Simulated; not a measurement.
## Electronic structure of Ti₈Al₂₄F (slab) in real space

```yaml
crystal:
  lattice:
    - [7.86654, 0.00000, 0.00000]
    - [0.00000, 8.01549, 0.00000]
    - [0.00000, 0.00000, 25.07474]
  atoms:
    - { symbol: Al, position: [0.25000, 0.00000, 0.33899] }
    - { symbol: Al, position: [0.25000, 0.50000, 0.33899] }
    - { symbol: Al, position: [0.75000, 0.00000, 0.33899] }
    - { symbol: Al, position: [0.75000, 0.50000, 0.33899] }
    - { symbol: Al, position: [0.50000, 0.25000, 0.33899] }
    - { symbol: Al, position: [0.50000, 0.75000, 0.33899] }
    - { symbol: Al, position: [0.00000, 0.25000, 0.33899] }
    - { symbol: Al, position: [0.00000, 0.75000, 0.33899] }
    - { symbol: Ti, position: [0.50000, 0.00000, 0.41458] }
    - { symbol: Ti, position: [0.50000, 0.50000, 0.41458] }
    - { symbol: Ti, position: [0.00000, 0.00000, 0.41458] }
    - { symbol: Ti, position: [0.00000, 0.50000, 0.41458] }
    - { symbol: Al, position: [0.75000, 0.25000, 0.42277] }
    - { symbol: Al, position: [0.75000, 0.75000, 0.42277] }
    - { symbol: Al, position: [0.25000, 0.25000, 0.42277] }
    - { symbol: Al, position: [0.25000, 0.75000, 0.42277] }
    - { symbol: Al, position: [0.49984, 0.25109, 0.49862] }
    - { symbol: Al, position: [0.49954, 0.75084, 0.49632] }
    - { symbol: Al, position: [0.00014, 0.25151, 0.49692] }
    - { symbol: Al, position: [0.99948, 0.74982, 0.49996] }
    - { symbol: Ti, position: [0.75051, 0.99894, 0.50709] }
    - { symbol: Ti, position: [0.74918, 0.50097, 0.50445] }
    - { symbol: Ti, position: [0.25351, 0.00199, 0.50580] }
    - { symbol: Ti, position: [0.24773, 0.50301, 0.50723] }
    - { symbol: Al, position: [0.50251, 0.00799, 0.58430] }
    - { symbol: Al, position: [0.50129, 0.49814, 0.58227] }
    - { symbol: Al, position: [0.00348, 0.02227, 0.57994] }
    - { symbol: Al, position: [0.99445, 0.49565, 0.58342] }
    - { symbol: Al, position: [0.74845, 0.25359, 0.58270] }
    - { symbol: Al, position: [0.74215, 0.74744, 0.58295] }
    - { symbol: Al, position: [0.25474, 0.25434, 0.58389] }
    - { symbol: Al, position: [0.27198, 0.75447, 0.58014] }
    - { symbol: F, position: [0.90073, 0.65530, 0.63274] }
```

Relaxed with some atoms or directions held in place (force components of up to 0.3 eV/Å remain); computed without spin polarisation.

Computed with DFT PBE, scalar-relativistic, plane waves, PAW.

Core electrons are frozen (PAW), and the valence fields are smoothed inside the atomic spheres.

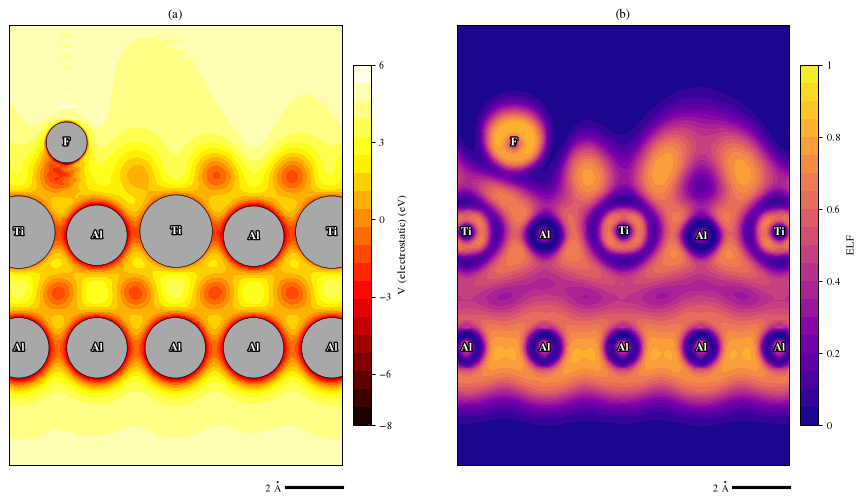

Figure 1. (a) electrostatic potential (local pseudopotential plus Hartree) felt by an electron; (b) electron localisation function on the (11̄0) plane of the calculation cell, a cut from vacuum to vacuum. Grey discs cover the atomic cores in the potential map.

Interpret the plot.

Answer. The plane passes through Al, Ti and F nuclei. The ELF also peaks beside F, away from the bonds: lone-pair regions. The features right at Ti lie inside the PAW spheres, where the map follows smoothed inner orbitals and isn't to be read closely.

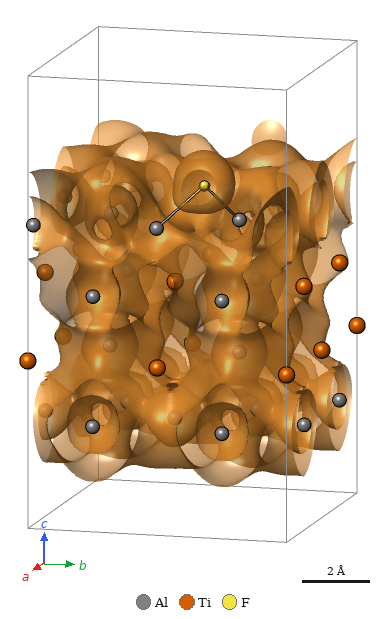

Figure 2. Isosurface of the electron localisation function at 0.55 (orange), seen slightly off an axis. Only the valence region is drawn (cores and ρ < 0.01 e/Å³ removed). Sticks mark near contacts.

Identify the bonds, lone pairs and shells in this picture.

Answer. The surface consists of one region on F in which the atom's valence shell and bonds are merged and sheets that run through the cell in two directions, counted in one cell of 33 atoms. Counts are for one cell; the picture repeats the cell along the surface. Profiles from the grid: Al–F (1.91 Å): the ELF peaks at about 0.80 in the valence shell of F, 0.6 Å from its nucleus, and is about 0.65 at the midpoint. Ti–Al (2.71 Å): the ELF is about 0.35 at the midpoint.

Does the calculation make it a metal, or give it a gap?

Answer. It is metallic or semimetallic at this level of theory: no gap opens.

Run time: the PBE relaxation behind this (33 atoms in its input) needed 4.5 min of wall time on 4 threads of Intel Xeon 6975P-C (Granite Rapids), with a peak memory of 4.3 GiB. The command was `dft run input.yaml --threads 4 --pin off --max-ram 10240MiB --backend cpu --events-out ev --progress --plain --runs-dir out`. The host was shared, so the time is rough. The program was a development build.
